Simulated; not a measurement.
```
Al O
1.0
     4.75864    0.00000    0.00000
    -2.37932    4.12111    0.00000
     0.00000    0.00000   12.99538
Al O
12 18
Cartesian
  2.3793 1.3737 2.4073
  0.0000 2.7474 6.7391
  0.0000 0.0000 11.0709
  0.0000 2.7474 4.0904
  0.0000 0.0000 8.4222
  2.3793 1.3737 12.7539
  0.0000 0.0000 1.9245
  2.3793 1.3737 6.2562
  0.0000 2.7474 10.5881
  0.0000 2.7474 0.2415
  0.0000 0.0000 4.5732
  2.3793 1.3737 8.9050
  3.8372 1.3737 1.0829
  1.4579 2.7474 5.4148
  1.4579 0.0000 9.7465
  1.6504 2.6363 1.0829
  -0.7290 4.0100 5.4148
  -0.7290 1.2626 9.7465
  1.6504 0.1111 1.0829
  -0.7289 1.4848 5.4148
  1.6504 2.8585 9.7465
  3.3007 0.0000 3.2488
  0.9214 1.3737 7.5806
  -1.4579 2.7474 11.9125
  -1.6504 2.8585 3.2488
  3.1083 0.1111 7.5806
  0.7289 1.4848 11.9125
  0.7290 1.2626 3.2488
  3.1083 2.6363 7.5806
  0.7290 4.0100 11.9125
```

Space group R-3c; started from the measured structure prototype, which need not be the ambient phase.

Level of theory: DFT, r2SCAN, plane waves, PAW.

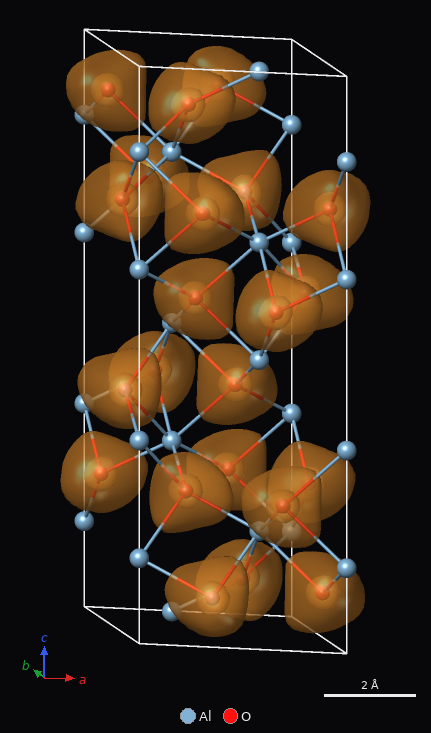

Al$_{2}$O$_{3}$. Isosurface of the electron localisation function at 0.7 (orange), seen slightly off an axis. Only the valence region is drawn (cores and ρ < 0.01 e/Å³ removed). Sticks mark near contacts.

### What do the ELF domains correspond to?

The surface consists of 18 regions on O in which the atom's valence shell and bonds are merged, counted in one cell of 30 atoms. Regions shared between cells count once.

Values along some short contacts:
Al–O (1.86 Å): the ELF peaks at about 0.85 in the valence shell of O, 0.7 Å from its nucleus, and is about 0.80 at the midpoint. Al–O (1.97 Å): the ELF peaks at about 0.85 in the valence shell of O, 0.7 Å from its nucleus, and is about 0.80 at the midpoint.

### Metal or insulator at this level of theory?

It is gapped, with a Kohn–Sham gap of 7.1 eV on the k-point mesh, an upper bound to the gap of this method.

Cost: the r2SCAN single point behind this (10 atoms in its input) took 4.8 s on 4 threads of Arm Neoverse V1. Command: `dft run input.yaml --threads 4 --pin off --max-ram 9216MiB --backend cpu --events-out ev --progress --plain --runs-dir out`. The host was shared, so the time is rough. The program was a development build.
